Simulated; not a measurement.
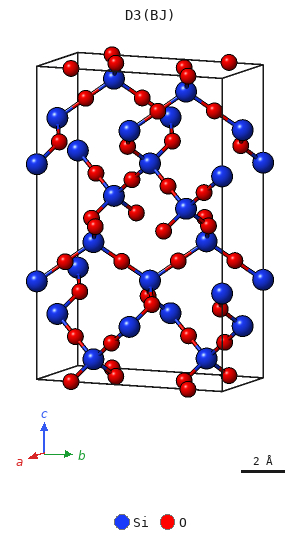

Crystalline SiO2 (set up in Fddd), relaxed (cell and atoms) with several dispersion corrections. The picture shows the result with D3(BJ). The picture is a ball-and-stick view of the conventional cell (4 times the calculation's cell), seen slightly off an axis. Lengths and directions refer to the drawn axes.

Computed with an electronic-structure code: PBEsol, built-in PAW. (plane-wave cutoff 420 eV; k-point mesh 7 × 7 × 7; occupations fermi-dirac; smearing width 0.05 eV; no spin polarisation; cell and atoms relaxed; force threshold 0.01 eV/Å)

```csv
dispersion correction,volume (Å³/atom),a (Å),b (Å),c (Å)
D4,?,?,?,?
D3(BJ),13.664,4.714,9.437,14.743
D3(BJ)-ATM,13.679,4.716,9.441,14.747
none,13.809,4.731,9.479,14.780
```

One row is withheld. What does the calculation give there?

Answer. With D4 the volume falls between D3(BJ)-ATM (13.679) and none (13.809). The calculation gives 13.713 Å³/atom (a = 4.722 Å, b = 9.445 Å, c = 14.759 Å). In order of volume: D3(BJ) < D3(BJ)-ATM < D4 < none; the spread is 1.1 %.

Whether another phase lies lower wasn't checked.

Run times: 4 timed runs behind this (inputs of 12 atoms) took 33 to 36 s of wall time each, on 4 threads of Intel Xeon Platinum 8488C (Sapphire Rapids). The hosts were shared with other jobs. The program was a development build.
